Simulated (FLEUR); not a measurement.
## ScAs: 5 runs along one coordinate

System: ScAs (Fm-3m, 2 atoms in the cell).
Method: Kohn-Sham DFT of a periodic cell, PBE, DFT+U, all-electron, spin-polarised (FLEUR MaX-R8.1 (later development tree)).

The 5 runs differ only in the geometry, by an even scaling of the cell at fixed fractional positions. The structure derives from an entry of the Crystallography Open Database.

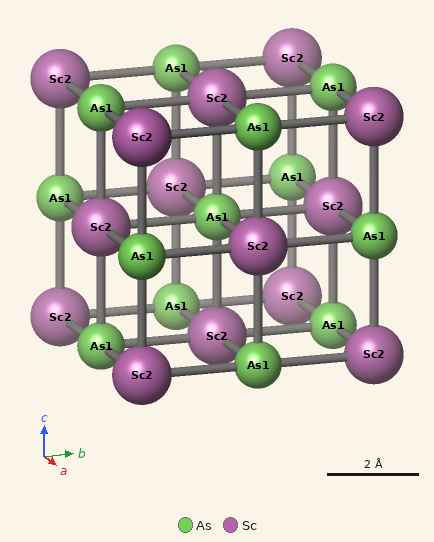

Figure 1. The structure of run 3 (ball-and-stick view of the cell 4 times as large as that of the calculation, set on its symmetry axes, seen slightly off an axis; atoms are numbered from 1 in the order of the input).

### Input of run 3
```
<?xml version="1.0" encoding="UTF-8" standalone="no"?>
<fleurInput fleurInputVersion="0.39">
   <comment>
      ScAs                                                                                                
   </comment>
   <calculationSetup>
      <cutoffs Kmax="3.8" Gmax="11.8" GmaxXC="11.8" numbands="0"/>
      <scfLoop itmax="100" minDistance="0.0002" maxIterBroyd="50" imix="Anderson" alpha="0.05" precondParam="0.0" spinf="2.0" sdNocoIR="T"/>
      <coreElectrons ctail="T" frcor="F" kcrel="0" coretail_lmax="0"/>
      <xcFunctional name="pbe" relativisticCorrections="F"/>
      <magnetism jspins="2"/>
      <soc l_soc="F" theta="0.0" phi="0.0" spav="F"/>
      <expertModes spex="0" secvar="F"/>
      <geometryOptimization l_f="F" forcealpha="1.0" forcemix="BFGS" epsdisp="0.00001" epsforce="0.00001"/>
      <ldaU l_linMix="F" mixParam="0.05" spinf="1.0"/>
   </calculationSetup>
   <cell>
      <bzIntegration valenceElectrons="32.0" mode="hist" fermiSmearingEnergy="0.00183747">
         <kPointListSelection listName="default-1"/>
         <!-- k-points included here -->
         <xi:include xmlns:xi="http://www.w3.org/2001/XInclude" href="kpts.xml"> </xi:include>
      </bzIntegration>
      <!-- symmetry operations included here -->
      <xi:include xmlns:xi="http://www.w3.org/2001/XInclude" href="sym.xml"> </xi:include>
      <bulkLattice scale="1.0000000000">
         <bravaisMatrix>
            <row-1>    0.0000000000000000     5.1627317724072004     5.1627317724072004</row-1>
            <row-2>    5.1627317724072004     0.0000000000000000     5.1627317724072004</row-2>
            <row-3>    5.1627317724072004     5.1627317724072004     0.0000000000000000</row-3>
         </bravaisMatrix>
      </bulkLattice>
   </cell>
   <atomSpecies>
      <species name="Arsenic (A-.100" element="As" atomicNumber="33">
         <mtSphere radius="2.32" gridPoints="791" logIncrement="0.016"/>
         <atomicCutoffs lmax="10" lnonsphr="8"/>
         <electronConfig flipSpins="F">
            <coreConfig>(1s1/2) (2s1/2) (2p1/2) (2p3/2) (3s1/2)</coreConfig>
            <valenceConfig>(3p1/2) (3p3/2) (4s1/2) (3d3/2) (3d5/2) (4p1/2) (4p3/2)</valenceConfig>
            <stateOccupation state="(4p1/2)" spinUp="0.5" spinDown="0.5"/>
            <stateOccupation state="(4p3/2)" spinUp="0.95" spinDown="1.05"/>
         </electronConfig>
         <energyParameters s="4" p="4" d="3" f="4"/>
         <lo type="SCLO" l="1" n="3" eDeriv="0"/>
         <lo type="SCLO" l="1" n="3" eDeriv="1"/>
         <lo type="HELO" l="2" n="4" eDeriv="0"/>
         <lo type="HELO" l="2" n="4" eDeriv="1"/>
         <lo type="SCLO" l="0" n="4" eDeriv="2"/>
         <lo type="SCLO" l="3" n="4" eDeriv="2"/>
      </species>
      <species name="Scandium (Sc)" element="Sc" atomicNumber="21">
         <mtSphere radius="2.32" gridPoints="791" logIncrement="0.015"/>
         <atomicCutoffs lmax="10" lnonsphr="8"/>
         <electronConfig flipSpins="F">
            <coreConfig>(1s1/2) (2s1/2) (2p1/2) (2p3/2)</coreConfig>
            <valenceConfig>(3s1/2) (3p1/2) (3p3/2) (4s1/2) (3d3/2) (3d5/2)</valenceConfig>
            <stateOccupation state="(3d3/2)" spinUp="0.200000" spinDown="0.200000"/>
            <stateOccupation state="(3d5/2)" spinUp="0.300000" spinDown="0.300000"/>
         </electronConfig>
         <energyParameters s="4" p="4" d="3" f="4"/>
         <ldaU l="2" U="8" J="0.0" l_amf="T"/>
         <lo type="SCLO" l="0" n="3" eDeriv="0"/>
         <lo type="SCLO" l="1" n="3" eDeriv="0"/>
         <lo type="SCLO" l="1" n="3" eDeriv="1"/>
         <lo type="SCLO" l="3" n="4" eDeriv="2"/>
      </species>
   </atomSpecies>
   <atomGroups>
      <atomGroup species="Arsenic (A-.100">
         <relPos label="                   1">1.000/2.000 1.000/2.000 1.000/2.000</relPos>
         <force calculate="T" relaxXYZ="TTT"/>
      </atomGroup>
      <atomGroup species="Scandium (Sc)">
         <relPos label="                   2">.0000000000 .0000000000 .0000000000</relPos>
         <force calculate="T" relaxXYZ="TTT"/>
      </atomGroup>
   </atomGroups>
   <output dos="F" band="F" slice="F">
      <checks vchk="F" cdinf="F"/>
      <bandDOS minEnergy="-.5*Htr" maxEnergy="0.5*Htr" sigma="0.015" storeEVData="T"/>
      <vacuumDOS vacdos="F" integ="F" star="F" nstars="0" locx1="0.0" locy1="0.0" locx2="0.0" locy2="0.0" nstm="0" tworkf="0.0"/>
      <unfoldingBand unfoldBand="F" supercellX="1" supercellY="1" supercellZ="1"/>
      <plotting iplot="0" polar="F">
         <plot TwoD="T" vec1="  1.0  0.0  0.0" vec2="  0.0  1.0  0.0" vec3="  0.0  0.0  1.0" zero="  0.0  0.0  0.0" file="plot"/>
      </plotting>
      <chargeDensitySlicing numkpt="0" minEigenval="0.0" maxEigenval="0.0" nnne="0" pallst="F"/>
      <specialOutput eonly="F"/>
      <moessbauerParams electricFieldGradient="T" isomerShift="T" coreHyperfine="T" valenceHyperfine="T"/>
      <magneticCircularDichroism mcd="F" energyLo="-10.0" energyUp="0.0"/>
   </output>
  <!-- We include the file relax.xml here to enable relaxations (see documentation) -->
  <xi:include xmlns:xi="http://www.w3.org/2001/XInclude" href="relax.xml"> <xi:fallback/> </xi:include>
</fleurInput>
```

Command:
```bash
inpgen -f crystal.txt -profile fastHighL; fleur_MPI
```

Lattice vectors (Å) and fractional positions of run 3:
```
   0.000000    2.732000    2.732000
   2.732000    0.000000    2.732000
   2.732000    2.732000    0.000000
As  0.500000  0.500000  0.500000
Sc  0.000000  0.000000  0.000000
```

Run 4 has the same physical settings and fractional positions; its lattice vectors (Å) are:
```
   0.000000    2.767951    2.767951
   2.767951    0.000000    2.767951
   2.767951    2.767951    0.000000
```

### Results, with one run withheld

| run | volume per atom (Å³) | free energy per atom, from the lowest run given (meV) |
| --- | --- | --- |
| 1 | 19.168 | 169.89 |
| 2 | 19.576 | 124.50 |
| 3 | 20.391 | 56.35 |
| 4 | 21.207 | ? |
| 5 | 21.615 | 0.00 |

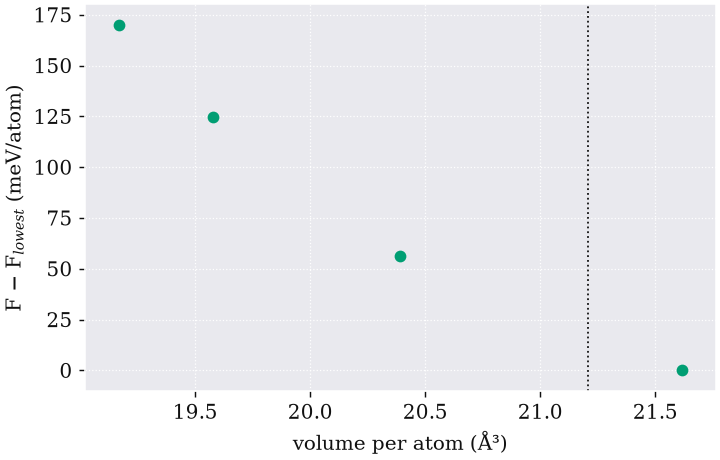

Figure 2. Free energy per atom of the runs given; the dotted line marks run 4.

Estimate the energy of run 4 from the others.

A quadratic polynomial in V^(−2/3) (the Birch–Murnaghan form), fitted to the 4 runs given, misses them by at most 0.07 meV per atom. With x = V^(−2/3) − 0.13504 Å⁻², it reads F = 73.529 + 17148 x + 8.4744e+05 x² (meV per atom). At run 4 it gives 13.34 meV per atom, and the run itself gives 13.48. The fit has no minimum inside this range.

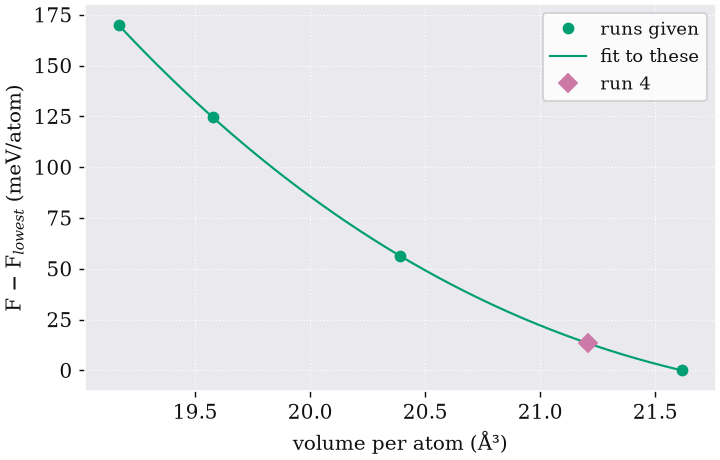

Figure 3. The fit and the withheld run.

### Output (run 4)
```
Welcome to FLEUR        (www.flapw.de)
      MaX-Release 8.1          (www.max-centre.eu)

 ========== k-point set info ==========
 Selected k-point list: default-1
 k-point list type: mesh
 8 x 8 x 8
 Number of k points: 29

 ------------Calculation Setup---------------------------
 Number of MPI-tasks      :            1
 Number of PE/node        :            1
 Number of OMP-threads    :            1
 Most efficient MPI parallelization for:
           1          29
 Additional eigenvalue parallelization possible
 Number of basis functions:          367
 Approximate size of matrices (H+S) per k-point:         0.002 GB
 --------------------------------------------------------
 no density matrix found ... skipping LDA+U
 Reset of history

 Iteration:     1   Distance:       6.61871032 me/bohr^3

 Iteration:     2   Distance:       5.87981755 me/bohr^3

 Iteration:     3   Distance:       5.31931720 me/bohr^3

 Iteration:     4   Distance:       4.45033089 me/bohr^3

 Iteration:     5   Distance:       4.51143805 me/bohr^3

 Iteration:     6   Distance:       1.70752803 me/bohr^3

 Iteration:     7   Distance:       2.09314845 me/bohr^3

 Iteration:     8   Distance:       0.26785222 me/bohr^3

 Iteration:     9   Distance:       0.18994954 me/bohr^3

 Iteration:    10   Distance:       0.07352941 me/bohr^3

 Iteration:    11   Distance:       0.03378164 me/bohr^3

 Iteration:    12   Distance:       0.03032728 me/bohr^3

 Iteration:    13   Distance:       0.01001577 me/bohr^3

 Iteration:    14   Distance:       0.00181457 me/bohr^3

 Iteration:    15   Distance:       0.00152080 me/bohr^3

 Iteration:    16   Distance:       0.00023892 me/bohr^3

 Iteration:    17   Distance:       0.00019543 me/bohr^3

 ********************************************************************
 Run finished successfully
 Stop message:
   all done
 ********************************************************************
```

Cost: 5 timed runs behind this (PBE+U equation of state; inputs of 2 atoms) took 34 to 40 s of wall time each (median 36 s), on one thread of Arm Neoverse V2. The hosts were shared with other jobs, which can slow a run.
